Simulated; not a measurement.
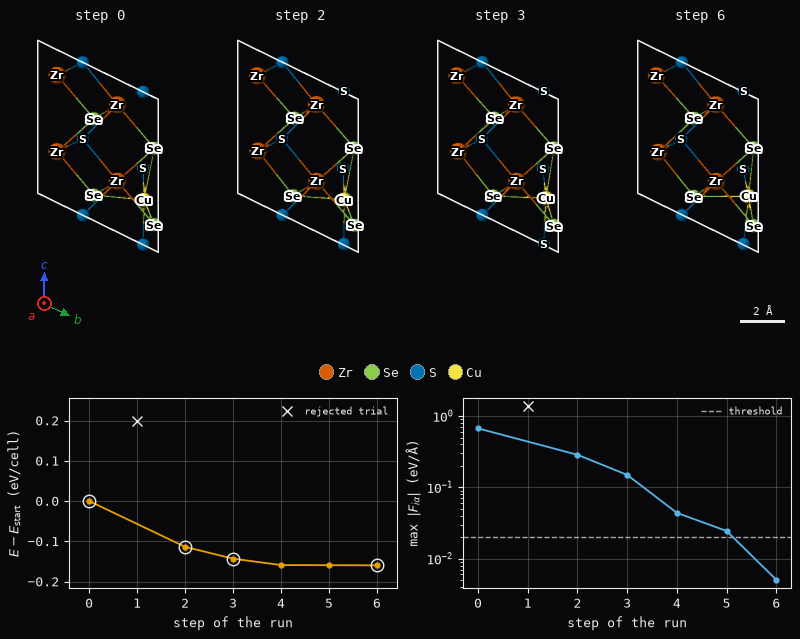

Frames of a relaxation of a defect cell of composition Zr$_{4}$CuSe$_{4}$S$_{4}$ (cell charge +1), marked on the history of the run. A ball-and-stick model of the cell of the calculation, seen along the a axis.

Case: Cu interstitial, charge +1, atoms relaxed.

Theory: DFT PBE+D3(BJ), scalar-relativistic, plane waves, PAW. Set-up: plane-wave cutoff 420 eV; k-point mesh 3 × 3 × 3; occupations gaussian; smearing width 0.02 eV; no spin polarisation; atoms relaxed in a fixed cell; force threshold 0.02 eV/Å; at most 60 steps.

> Describe the path.

The energy falls by 0.160 eV per cell of the calculation in 5 accepted moves (6 points after the start). Largest force component: 0.67 eV/Å at the start, 0.005 eV/Å at the end. The line search rejected the trial step at point 1 of the run, counted from 0. The atom that moves furthest is the Cu atom (0.27 Å roughly along [1 1 1]). Largest moves by element: Cu 0.27 Å, Zr 0.15 Å, S 0.08 Å, Se 0.07 Å. The cell stays as it was. Some distances before and after: Cu–S 2.775 → 2.495 Å, Cu–Se 2.349 → 2.551 Å, Cu–Se 2.732 → 2.575 Å, Cu–S 2.398 → 2.551 Å. Among the angles between lasting bonds that change: Se–Cu–S 96.6° → 86.9°, Se–Cu–S 168.1° → 177.5°, Se–Cu–S 170.6° → 179.7°. Cost: 71 s on 4 threads of Arm Neoverse V2 (shared host), peak memory 1 GiB. From step 0 to 2: a Zr atom moves most (0.08 Å), energy −0.114 eV per cell of the calculation. From step 2 to 3: the Cu atom moves most (0.10 Å), energy −29.3 meV per cell of the calculation. From step 3 to 6: the Cu atom moves most (0.15 Å), energy −16.6 meV per cell of the calculation.

```json
{"step": "0", "E − E(0), meV/atom": "0.00", "largest force component, eV/Å": "0.6711", "note": ""}
{"step": "1", "E − E(0), meV/atom": "15.33", "largest force component, eV/Å": "1.3646", "note": "rejected"}
{"step": "2", "E − E(0), meV/atom": "-8.75", "largest force component, eV/Å": "0.2861", "note": ""}
{"step": "3", "E − E(0), meV/atom": "-11.01", "largest force component, eV/Å": "0.1495", "note": ""}
{"step": "4", "E − E(0), meV/atom": "-12.23", "largest force component, eV/Å": "0.0438", "note": ""}
{"step": "5", "E − E(0), meV/atom": "-12.25", "largest force component, eV/Å": "0.0244", "note": ""}
{"step": "6", "E − E(0), meV/atom": "-12.28", "largest force component, eV/Å": "0.0050", "note": ""}
```

Limits of the set-up: the periodic images lie only 6.9 Å apart, so the values are limited by the cell's size; the cell is charged, on a uniform background, and energies carry no finite-size correction.
